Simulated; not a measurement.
Consider PrSn3.

```
Pr Sn
1.0
     4.79489    0.00000    0.00000
     0.00000    4.79489    0.00000
     0.00000    0.00000    4.79489
Pr Sn
1 3
Direct
  0.00000 0.00000 0.00000
  0.00000 0.50000 0.50000
  0.50000 0.00000 0.50000
  0.50000 0.50000 0.00000
```

Space group Pm-3m; computed without spin polarisation; no Hubbard U on the f states and no spin–orbit coupling.

These are results of an electronic-structure code, DFT PBE, scalar-relativistic, plane waves, PAW; 4f electrons in the core of a trivalent norm-conserving potential, not measurements.

**What can the converged valence pseudo-density and electron localisation function tell about the bonding?**

Pr–Sn (3.39 Å): the density is about 0.14 e/Å³ at the midpoint; the ELF is about 0.25 at the midpoint (no localised pair shows between them).
Sn–Sn (3.39 Å): ρ is about 0.15 e/Å³ halfway; the ELF is about 0.35 at the midpoint.

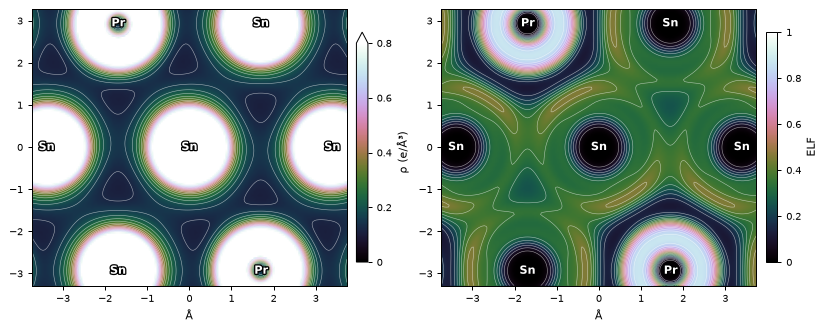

Computed valence pseudo-density and electron localisation function on the (111) plane of the conventional cell, in this order. 

Core electrons are replaced by pseudopotentials, and the valence fields are smoothed inside the atomic spheres.

Time and hardware: the PBE cell relaxation behind this (4 atoms in its input) took 88 s on one thread of Intel Xeon Platinum 8259CL (Skylake/Cascade Lake), with a peak memory of 0.57 GiB. The command was `dft run input.yaml --threads 1 --pin off --max-ram 2816MiB --backend cpu --events-out ev --progress --plain --runs-dir out`. The host was shared, and the program was a development build.
